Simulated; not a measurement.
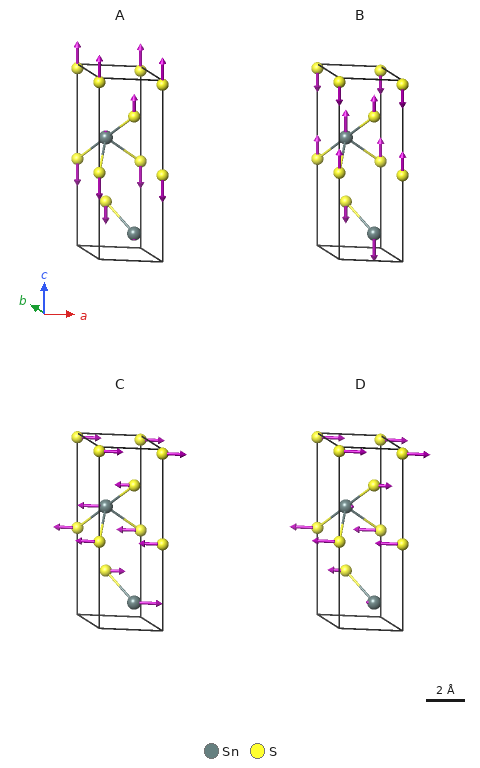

Four optical modes of a crystal of SnS2 relaxed at 25 GPa at the zone centre, in no order (one member of each degenerate set). The purple arrows give the relative displacements of the atoms. Style: ball-and-stick. Shown: the cell of the calculation, slightly off an axis.

Method: DFT PBE, scalar-relativistic, plane waves, PAW. (plane-wave cutoff 420 eV; k-point mesh 12 × 12 × 4; occupations gaussian; smearing width 0.01 eV; target pressure 25 GPa; no spin polarisation)

Frequencies are those without the non-analytic (LO–TO) term.

Q: Order them from the lowest to the highest frequency (imaginary ones first).

A: C (71 cm⁻¹), B (136 cm⁻¹), D (218 cm⁻¹), A (349 cm⁻¹). C, E₂: All motion is along a; atoms of one kind move against one another, with no net shift of any sublattice; the kinetic energy is shared as Sn 76 %, S 24 %. B, B₁: All motion is along c; atoms of one kind move against one another, with no net shift of any sublattice; the kinetic energy is shared as Sn 74 %, S 26 %. D, E₂: All motion is along a; atoms of one kind move against one another, with no net shift of any sublattice; the kinetic energy is shared as S 96 %, Sn 4 %. A, B₁: All motion is along c; atoms of one kind move against one another, with no net shift of any sublattice; the kinetic energy is shared as S 99 %, Sn 1 %.

Run time: the PBE phonon run behind this took 91 s on 2 threads of Intel Xeon 6975P-C (Granite Rapids), with a peak memory of 2 GiB. Launch command: `dft run input.yaml --threads 2 --pin off --max-ram 7168MiB --backend cpu --events-out ev --progress --plain --runs-dir out`. The host was shared, so the time is rough. The program was a development build.
